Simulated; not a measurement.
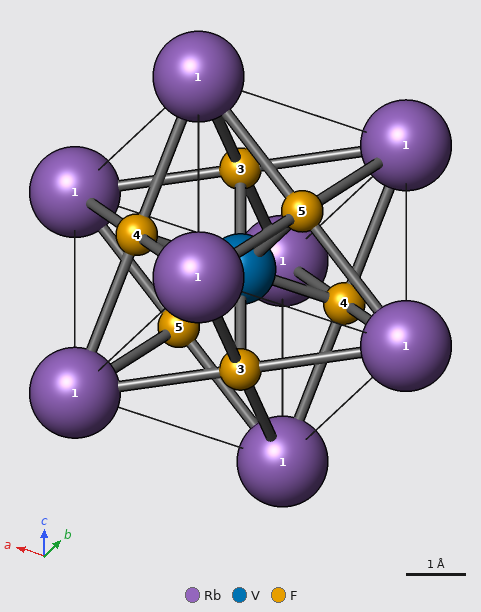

The starting point is a crystal of RbVF₃ (set up in Pm-3m). The picture is a ball-and-stick view of the cell of the calculation, seen from a free direction.

Method: DFT PBEsol, scalar-relativistic, plane waves, PAW. Settings: plane-wave cutoff 420 eV; k-point mesh 8 × 8 × 8; occupations gaussian; smearing width 0.02 eV; collinear spin.

Now this is done to it. All lengths are scaled by −1.0 % (volume −3.0 %), the atoms keeping their fractional coordinates. No relaxation follows.

Input file:
```yaml
crystal:
  lattice:
    - [4.1091772453, 0.0, 0.0]
    - [0.0, 4.1091772453, 0.0]
    - [0.0, 0.0, 4.1091772453]
  atoms:
    - { symbol: Rb, position: [0.0, 0.0, 0.0] }
    - { symbol: V, position: [0.5, 0.5, 0.5], spin: 2.42 }
    - { symbol: F, position: [0.5, 0.5, 0.0] }
    - { symbol: F, position: [0.0, 0.5, 0.5] }
    - { symbol: F, position: [0.5, 0.0, 0.5] }
basis:
  ecutwfc: 420
kpoints:
  mp_grid: { grid: [8, 8, 8] }
hamiltonian:
  xc: pbesol
scf:
  occupations: { method: gaussian, width: 0.02 }
output:
  forces: true
  stress: true
  eigenvalues: true
  populations: true
magnetization:
  spin_polarized: true
```

Run as
```bash
dft run input.yaml --threads 1 --pin off --max-ram 2560MiB --backend cpu --events-out ev --progress --plain --runs-dir out
```

Q: Predict the response.

A: Energy change: +3.3 meV per atom. Pressure: 0.0 GPa before, 2.5 GPa after. All forces vanish by symmetry. The absolute magnetisation stays at 3.05 μB per cell. Some distances before and after: F–Rb 2.935 → 2.906 Å, F–V 2.076 → 2.055 Å. The space group stays Pm-3m (No. 221).

Cost: of two timed runs behind this (inputs of 5 atoms), the shorter needed 13 s of wall time and the longer 59 s, on one thread of Arm Neoverse V2. Of these: PBEsol single point, 13 s. The hosts were shared with other jobs. The program was a development build.
